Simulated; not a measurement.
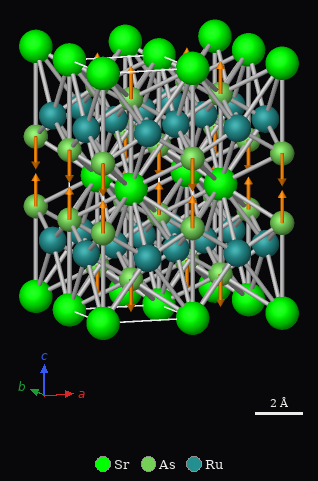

This is a relaxation of solid SrAs₂Ru₂ (set up in I4/mmm). The starting structure is drawn; orange arrows show the displacements (the part carried along by the change of the cell is left out), magnified 50 times.

A ball-and-stick model of the conventional cell (2 times the calculation's cell), repeated 2 × 2 × 1 with one cell outlined, seen slightly off an axis. Lengths and directions refer to the drawn axes.

Case: volume × 0.94, shape and atoms relaxed.

These are results of DFT PBE, scalar-relativistic, plane waves, PAW, not measurements. Settings: plane-wave cutoff 420 eV; k-point mesh 12 × 12 × 12; occupations gaussian; smearing width 0.1 eV; no spin polarisation; cell relaxed at fixed volume; force threshold 0.01 eV/Å; at most 30 steps.

**What happened in the run?**

Over 2 accepted moves (3 points after the start) the energy falls by 20.0 meV per cell of the calculation. The largest force component goes from 0.41 to 0.0057 eV/Å. Pressure: 6.38 GPa at the start and 4.22 GPa at the end. The SCF was repeated once at an unchanged geometry on a basis and grid sized afresh for the cell, which shifted the energy by 0.1 meV per cell of the calculation at most. The largest moves relative to the cell, 0.029 Å, are those of As atoms. Ru and Sr stay in place. The drawn cell changes at constant volume: a = b 4.151 → 4.188 Å (+0.9 %), c 10.964 → 10.773 Å (−1.7 %). Some distances before and after: As–Sr 3.953 → 3.913 Å, Ru–Sr 3.438 → 3.411 Å, As–Ru 2.403 → 2.423 Å. The space group stays I4/mmm (No. 139). The run took 91 s on 2 threads of Arm Neoverse V1, on a shared host, peak memory 0.74 GiB.
